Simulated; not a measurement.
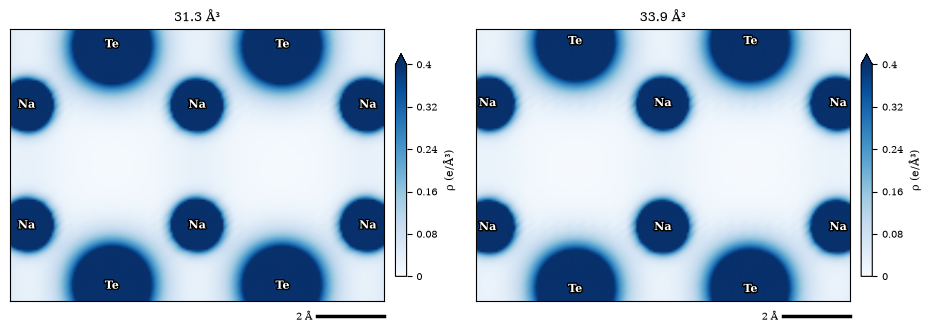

Na2Te. The valence pseudo-density of cells scaled evenly to different volumes (given per atom above each panel), on the (101̄) plane of each (indices in the axes of the cell below), at one length scale and on one colour scale.

Level of theory: Kohn-Sham DFT of a periodic cell, LDA, built-in PAW.

The largest cell:

```
CELL_PARAMETERS angstrom
0.00000 3.70512 3.70512
3.70512 0.00000 3.70512
3.70512 3.70512 0.00000
ATOMIC_POSITIONS crystal
Te 0.00000 0.00000 0.00000
Na 0.75000 0.75000 0.75000
Na 0.25000 0.25000 0.25000
```

| volume (Å³/atom) | Na–Te contact in the plane (Å) | ρ at its midpoint (e/Å³) | pressure (GPa) | gap on the mesh (eV) | 
| --- | --- | --- | --- | --- |
| 31.30 | 3.124 | 0.157 | −0.9 | 1.94 | 
| 33.26 | 3.188 | ? | ? | ? | 
| 33.91 | 3.209 | 0.140 | −2.2 | 1.74 | 

### What values belong in the row with question marks?

Over the known rows ln ρ falls by 1.35 per Å of Na–Te distance (the line through the two), which gives 0.144 e/Å³ at 3.188 Å; the calculation gives 0.144 e/Å³. For the pressure, a straight line in volume between the neighbouring rows gives −1.9 GPa; the calculation gives −1.9. For the gap on the mesh, a straight line in volume between the neighbouring rows gives 1.79 eV; the calculation gives 1.79.

Run times: 3 timed runs behind this (LDA single point; inputs of 3 atoms) took 1.3 to 1.4 s of wall time each, on 2 threads of Arm Neoverse V1. Launch command: `dft run input.yaml --threads 2 --pin off --max-ram 5632MiB --backend cpu --events-out ev --progress --plain --runs-dir out`. The hosts were shared with other jobs. The program was a development build.
